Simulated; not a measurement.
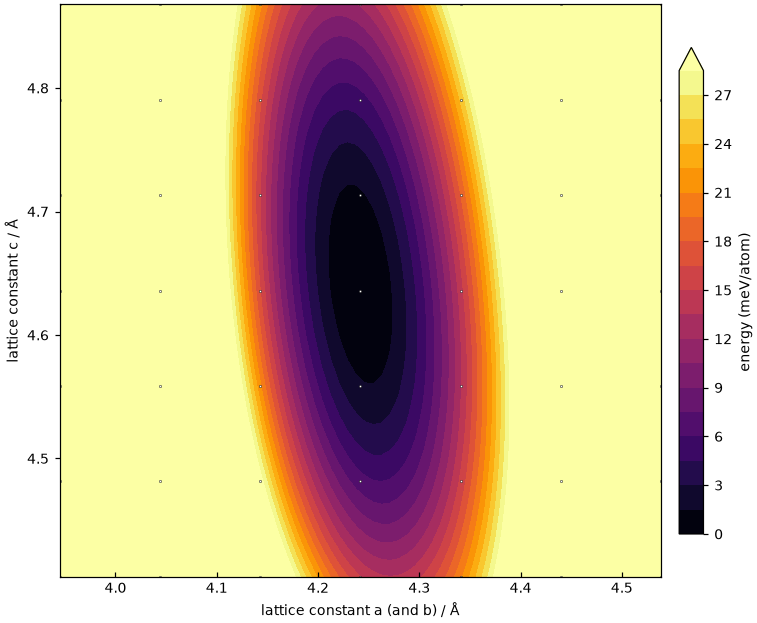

SrAlSi (P-6m2, No. 187; 3 atoms in the cell). The energy is mapped over the lattice constants a and c of the conventional cell. The first coordinate is: lattice constant a (and b); the second: lattice constant c. Nothing is relaxed (symmetry fixes all fractional coordinates). The scan uses a 7 × 7 grid. Energies: meV/atom, counted from the lowest grid point. Theory: DFT PBEsol, scalar-relativistic, plane waves, PAW. Settings: cutoff 420 eV, k-mesh 12×12×8 in the order of the run's cell vectors, gaussian smearing 0.15 eV, no spin polarisation.

The picture shows filled contours, dots at the grid points, one colour for all values above the top of the scale. Between grid points the surface is interpolated.

Question: Estimate the position of the minimum and the force constants in these coordinates.

Answer: The interpolated minimum is at lattice constant a (and b) ≈ 4.241 Å, lattice constant c ≈ 4.641 Å. The curvatures there are about 9.4 eV/Å² and 1.5 eV/Å², with a cross term of about 1.1 eV/Å² (per cell of 3 atoms). Round the minimum the valley is somewhat tilted: raising lattice constant a (and b) shifts the best value of lattice constant c downwards (coupling k₁₂/√(k₁₁k₂₂) about 0.3).

Run time: the run behind this (3 atoms in its input) took 15 min of wall time on one thread of Arm Neoverse N1. The command was `dft run input.yaml --threads 1 --pin off --max-ram 2048MiB --backend cpu --events-out ev --progress --plain --runs-dir out`. The host was shared, so the time is rough. The program was a development build.
